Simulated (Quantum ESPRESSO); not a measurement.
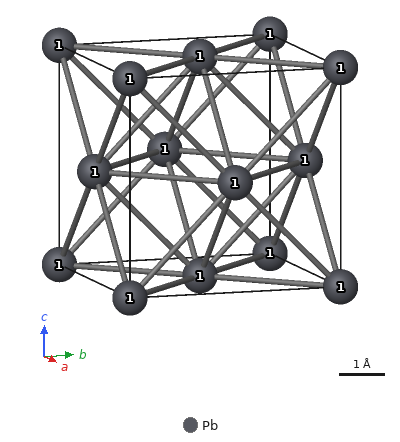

*The structure as given in the input (ball-and-stick view of the cell 4 times as large as that of the calculation, set on its symmetry axes, seen slightly off an axis; atoms are numbered from 1 in the order of the input). An atom can appear more than once, as a periodic image.*

Near neighbours in the periodic cell (some may lie outside the picture): Pb has 12 Pb at 3.50 Å.

Electronic-structure run, with input and output: Pb (part 1 of 2)

Pb (Fm-3m, 1 atom in the cell), computed with Kohn-Sham DFT of a periodic cell, vdW-DF2, PseudoDojo 0.4.1 SR PBE standard, no spin polarisation (Quantum ESPRESSO 7.5).

The structure derives from an entry of the Crystallography Open Database.

The program's output:
```
This program is part of the open-source Quantum ESPRESSO suite
     for quantum simulation of materials; please cite
         "P. Giannozzi et al., J. Phys.:Condens. Matter 21 395502 (2009);
         "P. Giannozzi et al., J. Phys.:Condens. Matter 29 465901 (2017);
         "P. Giannozzi et al., J. Chem. Phys. 152 154105 (2020);
          URL
     in publications or presentations arising from this work. More details at

     IMPORTANT: XC functional enforced from input :
     Exchange-correlation= VDW-DF2
                           (   1   4  13   0   2   0   0)
     Any further DFT definition will be discarded
     Please, verify this is what you really want

     Message from routine setup:
     using ibrav=0 with symmetry is DISCOURAGED, use correct ibrav instead

     G-vector sticks info
     --------------------
     sticks:   dense  smooth     PW     G-vecs:    dense   smooth      PW
     Sum         673     673    211                11575    11575    1989

     Using Slab Decomposition

     bravais-lattice index     =            0
     lattice parameter (alat)  =       6.6144  a.u.
     unit-cell volume          =     204.6269 (a.u.)^3
     number of atoms/cell      =            1
     number of atomic types    =            1
     number of electrons       =        14.00
     number of Kohn-Sham states=           13
     kinetic-energy cutoff     =      56.0000  Ry
     charge density cutoff     =     224.0000  Ry
     scf convergence threshold =      2.0E-10
     mixing beta               =       0.5000
     number of iterations used =            8  plain     mixing
     Exchange-correlation= VDW-DF2
                           (   1   4  13   0   2   0   0)

     celldm(1)=   6.614432  celldm(2)=   0.000000  celldm(3)=   0.000000
     celldm(4)=   0.000000  celldm(5)=   0.000000  celldm(6)=   0.000000

     crystal axes: (cart. coord. in units of alat)
               a(1) = (   0.000000   0.707107   0.707107 )
               a(2) = (   0.707107   0.000000   0.707107 )
               a(3) = (   0.707107   0.707107   0.000000 )

     reciprocal axes: (cart. coord. in units 2 pi/alat)
               b(1) = ( -0.707107  0.707107  0.707107 )
               b(2) = (  0.707107 -0.707107  0.707107 )
               b(3) = (  0.707107  0.707107 -0.707107 )

     PseudoPot. # 1 for Pb read from file:
     Pb.upf
     Pseudo is Norm-conserving + core correction, Zval = 14.0
     Generated using ONCVPSP code by D. R. Hamann
     Using radial grid of 1678 points,  6 beta functions with:
                l(1) =   0
                l(2) =   0
                l(3) =   1
                l(4) =   1
                l(5) =   2
                l(6) =   2

     atomic species   valence    mass     pseudopotential
     Pb               14.00   207.20000     Pb( 1.00)

     48 Sym. Ops., with inversion, found

   Cartesian axes

     site n.     atom                  positions (alat units)
         1        Pb     tau(   1) = (   0.0000000   0.0000000   0.0000000  )

     number of k points=    35  Fermi-Dirac smearing, width (Ry)=  0.0037
                       cart. coord. in units 2pi/alat
        k(    1) = (   0.0000000   0.0000000   0.0000000), wk =   0.0027435
        k(    2) = (   0.0785674   0.0785674  -0.0785674), wk =   0.0219479
        k(    3) = (   0.1571348   0.1571348  -0.1571348), wk =   0.0219479
        k(    4) = (   0.2357023   0.2357023  -0.2357023), wk =   0.0219479
        k(    5) = (   0.3142697   0.3142697  -0.3142697), wk =   0.0219479
        k(    6) = (   0.1571348   0.0000000  -0.0000000), wk =   0.0164609
        k(    7) = (   0.2357023   0.0785674  -0.0785674), wk =   0.0658436
        k(    8) = (   0.3142697   0.1571348  -0.1571348), wk =   0.0658436
        k(    9) = (   0.3928371   0.2357023  -0.2357023), wk =   0.0658436
        k(   10) = (  -0.2357023  -0.3928371   0.3928371), wk =   0.0658436
        k(   11) = (  -0.1571348  -0.3142697   0.3142697), wk =   0.0658436
        k(   12) = (  -0.0785674  -0.2357023   0.2357023), wk =   0.0658436
        k(   13) = (  -0.0000000  -0.1571348   0.1571348), wk =   0.0329218
        k(   14) = (   0.3142697   0.0000000  -0.0000000), wk =   0.0164609
        k(   15) = (   0.3928371   0.0785674  -0.0785674), wk =   0.0658436
        k(   16) = (   0.4714045   0.1571348  -0.1571348), wk =   0.0658436
        k(   17) = (  -0.1571348  -0.4714045   0.4714045), wk =   0.0658436
        k(   18) = (  -0.0785674  -0.3928371   0.3928371), wk =   0.0658436
        k(   19) = (  -0.0000000  -0.3142697   0.3142697), wk =   0.0329218
        k(   20) = (   0.4714045   0.0000000  -0.0000000), wk =   0.0164609
        k(   21) = (   0.5499719   0.0785674  -0.0785674), wk =   0.0658436
        k(   22) = (  -0.0785674  -0.5499719   0.5499719), wk =   0.0658436
        k(   23) = (  -0.0000000  -0.4714045   0.4714045), wk =   0.0329218
        k(   24) = (   0.6285394   0.0000000  -0.0000000), wk =   0.0164609
        k(   25) = (  -0.0000000  -0.6285394   0.6285394), wk =   0.0329218
        k(   26) = (   0.3142697   0.1571348  -0.0000000), wk =   0.0658436
        k(   27) = (   0.3928371   0.2357023  -0.0785674), wk =   0.1316872
        k(   28) = (  -0.2357023  -0.3928371   0.5499719), wk =   0.1316872
        k(   29) = (   0.4714045   0.1571348  -0.0000000), wk =   0.0658436
        k(   30) = (  -0.1571348  -0.4714045   0.6285394), wk =   0.1316872
        k(   31) = (  -0.0785674  -0.3928371   0.5499719), wk =   0.1316872
        k(   32) = (  -0.0000000  -0.3142697   0.4714045), wk =   0.0658436
        k(   33) = (  -0.0785674  -0.5499719   0.7071068), wk =   0.0658436
        k(   34) = (  -0.0000000  -0.4714045   0.6285394), wk =   0.0658436
        k(   35) = (  -0.0785674  -0.3928371   0.7071068), wk =   0.0658436

     Dense  grid:    11575 G-vectors     FFT dimensions: (  32,  32,  32)

     Initial potential from superposition of free atoms

     starting charge      13.9979, renormalised to      14.0000

     %%%%%%%%%%%%%%%%%%%%%%%%%%%%%%%%%%%%%%%%%%%%%%%%%%%%%%%%%%%%%%%%%%%%%%%%
     %                                                                      %
     % You are using vdW-DF, which was implemented by the Thonhauser group. %
     % Please cite the following two papers that made this development      %
     % possible and the two reviews that describe the various versions:     %
     %                                                                      %
     %   T. Thonhauser et al., PRL 115, 136402 (2015).                      %
     %   T. Thonhauser et al., PRB 76, 125112 (2007).                       %
     %   K. Berland et al., Rep. Prog. Phys. 78, 066501 (2015).             %
     %   D.C. Langreth et al., J. Phys.: Condens. Matter 21, 084203 (2009). %
     %                                                                      %
     % If you are calculating stress with vdW-DF, please also cite:         %
     %                                                                      %
     %   R. Sabatini et al., J. Phys.: Condens. Matter 24, 424209 (2012).   %
     %                                                                      %
     %%%%%%%%%%%%%%%%%%%%%%%%%%%%%%%%%%%%%%%%%%%%%%%%%%%%%%%%%%%%%%%%%%%%%%%%

     %%%%%%%%%%%%%%%%%%%%%%%%%%%%%%%%%%%%%%%%%%%%%%%%%%%%%%%%%%%%%%%%%%%%%%%%
     %                                                                      %
     %  vdW-DF NEWS:                                                        %
     %                                                                      %
     %  * vdW-DF3 is now available. DOI: 10.1021/acs.jctc.0c00471           %
     %    use with input_dft = 'vdW-DF3-opt1' or 'vdW-DF3-opt2'             %
     %                                                                      %
     %  * Unscreened and range-separated hybrid vdW-DF-cx functionals       %
     %    DOI: 10.1063/1.4986522 and 10.1088/1361-648X/ac2ad2               %
     %    use with input_dft = 'vdW-DF-cx0'    and 'vdW-DF-ahcx'            %
     %  * Unscreened and range-separated hybrid vdW-DF2-b86r functionals    %
     %    DOI: 10.1063/1.4986522 and DOI: 10.1103/PhysRevX.12.041003        %
     %    use with input_dft = 'vdW-DF2-br0' and 'vdW-DF2-ahbr'             %
     %                                                                      %
     %%%%%%%%%%%%%%%%%%%%%%%%%%%%%%%%%%%%%%%%%%%%%%%%%%%%%%%%%%%%%%%%%%%%%%%%

     Starting wfcs are    9 randomized atomic wfcs +    4 random wfcs

     Self-consistent Calculation

     iteration #  1     ecut=    56.00 Ry     beta= 0.50
     Davidson diagonalization with overlap
     ethr =  1.00E-02,  avg # of iterations =  6.6

     Threshold (ethr) on eigenvalues was too large:
     Diagonalizing with lowered threshold

     Davidson diagonalization with overlap
     c_bands:  2 eigenvalues not converged
     c_bands:  1 eigenvalues not converged
     c_bands:  1 eigenvalues not converged
     ethr =  3.90E-06,  avg # of iterations = 10.3

     total energy              =    -141.61545105 Ry
     estimated scf accuracy    <       0.00050217 Ry

     iteration #  2     ecut=    56.00 Ry     beta= 0.50
     Davidson diagonalization with overlap
     ethr =  3.59E-06,  avg # of iterations =  1.8

     total energy              =    -141.61553740 Ry
     estimated scf accuracy    <       0.00006561 Ry

     iteration #  3     ecut=    56.00 Ry     beta= 0.50
     Davidson diagonalization with overlap
     ethr =  4.69E-07,  avg # of iterations =  2.1

     total energy              =    -141.61555429 Ry
     estimated scf accuracy    <       0.00001104 Ry

     iteration #  4     ecut=    56.00 Ry     beta= 0.50
     Davidson diagonalization with overlap
     ethr =  7.88E-08,  avg # of iterations =  2.0

     total energy              =    -141.61555828 Ry
     estimated scf accuracy    <       0.00000023 Ry

     iteration #  5     ecut=    56.00 Ry     beta= 0.50
     Davidson diagonalization with overlap
     ethr =  1.64E-09,  avg # of iterations =  2.3

     total energy              =    -141.61555859 Ry
     estimated scf accuracy    <       0.00000001 Ry

     iteration #  6     ecut=    56.00 Ry     beta= 0.50
     Davidson diagonalization with overlap
     ethr =  8.64E-11,  avg # of iterations =  2.6

     total energy              =    -141.61555864 Ry
     estimated scf accuracy    <          6.8E-10 Ry

     iteration #  7     ecut=    56.00 Ry     beta= 0.50
     Davidson diagonalization with overlap
     ethr =  4.88E-12,  avg # of iterations =  2.9

     End of self-consistent calculation

          k = 0.0000 0.0000 0.0000 (  1459 PWs)   bands (ev):

    -5.7853  -5.7853  -5.7853  -5.6483  -5.6483  -0.2897  18.6545  18.6545
    18.6545  22.0641  23.4141  24.2216  24.2216

          k = 0.0786 0.0786-0.0786 (  1435 PWs)   bands (ev):

    -5.7853  -5.7692  -5.7692  -5.6483  -5.6483  -0.0559  16.4683  18.3873
    18.3873  21.5223  24.3508  24.6982  24.6982

          k = 0.1571 0.1571-0.1571 (  1429 PWs)   bands (ev):

    -5.7889  -5.7500  -5.7500  -5.6259  -5.6259   0.6415  13.0934  17.8135
    17.8135  21.0966  24.0214  24.4388  24.4388

          k = 0.2357 0.2357-0.2357 (  1441 PWs)   bands (ev):

    -5.7981  -5.7590  -5.7590  -5.5684  -5.5684   1.7493  10.0377  17.2632
    17.2632  20.9788  22.6890  23.5211  23.5211

          k = 0.3143 0.3143-0.3143 (  1452 PWs)   bands (ev):

    -5.8066  -5.7719  -5.7719  -5.5231  -5.5231   2.9412   7.8449  16.9389
    16.9389  21.1692  21.7713  23.0454  23.0454

          k = 0.1571 0.0000-0.0000 (  1435 PWs)   bands (ev):

    -5.8036  -5.7518  -5.7518  -5.6679  -5.6342   0.0220  17.0949  17.5672
    17.5672  21.0232  23.5546  25.6431  25.7141

          k = 0.2357 0.0786-0.0786 (  1434 PWs)   bands (ev):

    -5.8115  -5.7281  -5.7222  -5.6733  -5.6105   0.5650  14.2286  16.7764
    17.2728  21.0506  22.3171  25.0269  26.3772

          k = 0.3143 0.1571-0.1571 (  1436 PWs)   bands (ev):

    -5.8085  -5.7433  -5.7228  -5.6280  -5.5586   1.5423  11.1265  16.2707
    16.4898  20.5869  23.0322  25.0537  25.1986

          k = 0.3928 0.2357-0.2357 (  1454 PWs)   bands (ev):

    -5.8049  -5.7609  -5.7380  -5.5729  -5.5185   2.7638   8.6280  15.6770
    16.1654  20.2603  23.0947  24.2585  24.9705

          k =-0.2357-0.3928 0.3928 (  1455 PWs)   bands (ev):

    -5.7963  -5.7695  -5.7462  -5.5403  -5.5246   3.3101   7.7622  15.1294
    16.5016  20.4272  22.6750  23.6933  25.2659

          k =-0.1571-0.3143 0.3143 (  1445 PWs)   bands (ev):

    -5.7848  -5.7656  -5.7399  -5.5777  -5.5463   2.3557   9.3682  14.9861
    17.2294  21.0639  22.4094  23.5252  26.0136

          k =-0.0786-0.2357 0.2357 (  1441 PWs)   bands (ev):

    -5.7854  -5.7484  -5.7268  -5.6471  -5.5832   1.1723  12.1112  15.3063
    18.1331  22.0411  22.4472  23.7933  25.4361

          k =-0.0000-0.1571 0.1571 (  1442 PWs)   bands (ev):

    -5.7891  -5.7474  -5.7466  -5.6655  -5.6239   0.3328  14.9703  16.3479
    18.6924  21.9404  23.7835  24.2428  24.5481

          k = 0.3143 0.0000-0.0000 (  1459 PWs)   bands (ev):

    -5.8499  -5.7233  -5.6651  -5.6651  -5.5985   0.9509  14.3951  15.7931
    15.7931  19.8126  20.3526  28.3069  28.3072

          k = 0.3928 0.0786-0.0786 (  1443 PWs)   bands (ev):

    -5.8593  -5.7520  -5.6454  -5.6208  -5.5545   1.7761  12.1301  14.8436
    15.1638  19.3629  20.6387  27.4251  27.6162

          k = 0.4714 0.1571-0.1571 (  1454 PWs)   bands (ev):

    -5.8445  -5.7507  -5.6589  -5.6029  -5.5132   2.9095   9.7677  13.5908
    15.0078  19.0583  22.9114  26.2302  26.4974

          k =-0.1571-0.4714 0.4714 (  1450 PWs)   bands (ev):

    -5.8253  -5.7207  -5.6733  -5.6036  -5.5212   3.7566   8.4394  12.6278
    15.3648  19.2139  25.1530  25.6897  26.0188

          k =-0.0786-0.3928 0.3928 (  1455 PWs)   bands (ev):

    -5.7987  -5.7203  -5.6776  -5.5892  -5.5785   3.2431   9.2777  12.2007
    16.1929  19.7955  24.7311  25.2106  27.3913

          k =-0.0000-0.3143 0.3143 (  1440 PWs)   bands (ev):

    -5.7684  -5.7556  -5.6725  -5.6545  -5.5706   2.1083  11.1034  12.8058
    17.3052  20.8040  24.0245  24.7332  25.4793

          k = 0.4714 0.0000-0.0000 (  1439 PWs)   bands (ev):

    -5.9023  -5.7946  -5.5625  -5.5625  -5.5575   2.4392  11.4257  14.3798
    14.3798  18.3589  19.0034  30.1020  30.1021

          k = 0.5500 0.0786-0.0786 (  1441 PWs)   bands (ev):

    -5.9015  -5.8102  -5.5717  -5.5393  -5.5082   3.4157   9.9504  12.9803
    14.0819  18.2288  19.9078  29.0786  29.3063
```

Time and hardware: the vdW-DF2 band structure behind this needed 5.2 min of wall time on one thread of Arm Neoverse V1. The host was shared, so the time is rough.
